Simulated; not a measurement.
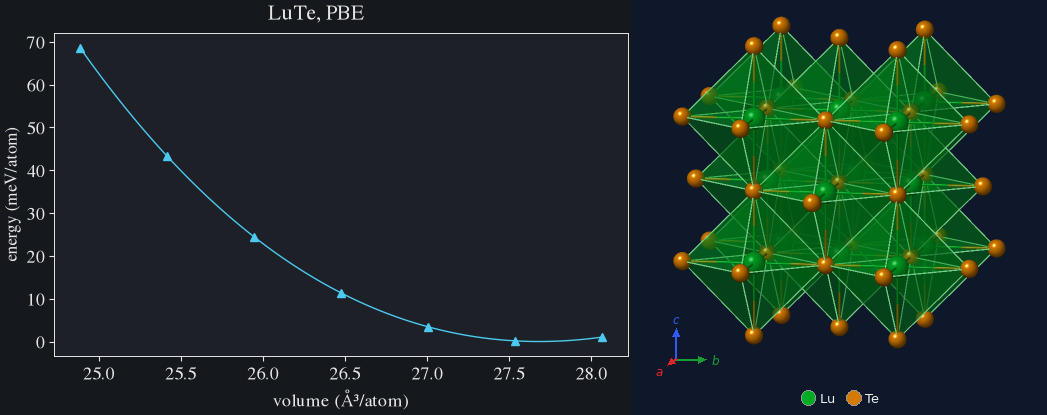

The figure shows the energy against volume for LuTe, space group Fm-3m (No. 225). The conventional cell is drawn beside the plot.

Cell as given: a = 4.215 Å, b = 4.215 Å, c = 4.215 Å, α = 60.00°, β = 60.00°, γ = 60.00°; 2 atoms.

Computed with an electronic-structure code: all-electron LAPW DFT, no spin polarisation; energies at scaled volumes of the given cell, shape and fractions fixed, counted from the fit's minimum, third-order Birch-Murnaghan fit. Level: PBE.

| setting | value |
| --- | --- |
| k mesh | 8×8×8 |
| occupations | Fermi–Dirac |
| smearing width | 0.05 eV |
| potentials | all electron LAPW, scalar relativistic |
| program settings | basis error eV/atom 0.0005 |

This calculation gives: equilibrium volume 27.68 Å³/atom and bulk modulus 63.8 GPa.

Now Te is replaced by Se on all its sites, which gives LuSe in the same structure. How do these quantities change?

The equilibrium volume falls from 27.68 to 22.44 Å³/atom (−19 %) and the bulk modulus rises from 63.8 to 81.8 GPa (+28 %).

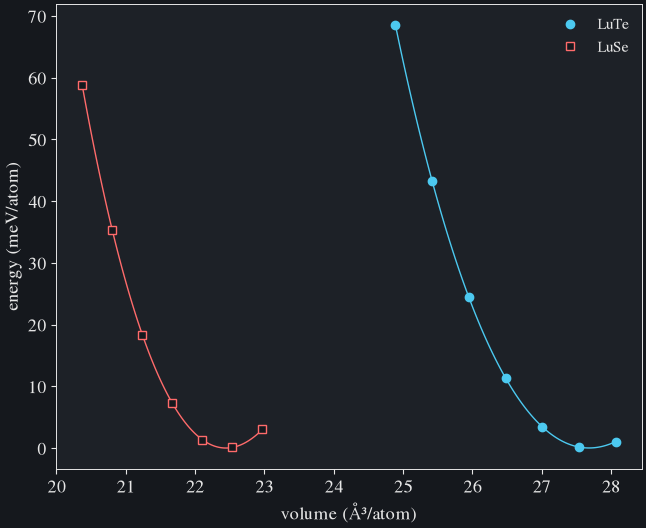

The two results together.

V0 and the bulk modulus come from third-order Birch–Murnaghan fits.

Time and hardware: of two timed runs behind this (PBE equation of state; inputs of 2 atoms), the shorter took 48 s of wall time and the longer 1.8 min, on one thread of Intel Xeon 6975P-C (Granite Rapids) or Intel Xeon Platinum 8259CL (Skylake/Cascade Lake). The hosts were shared with other jobs. The program was a development build.
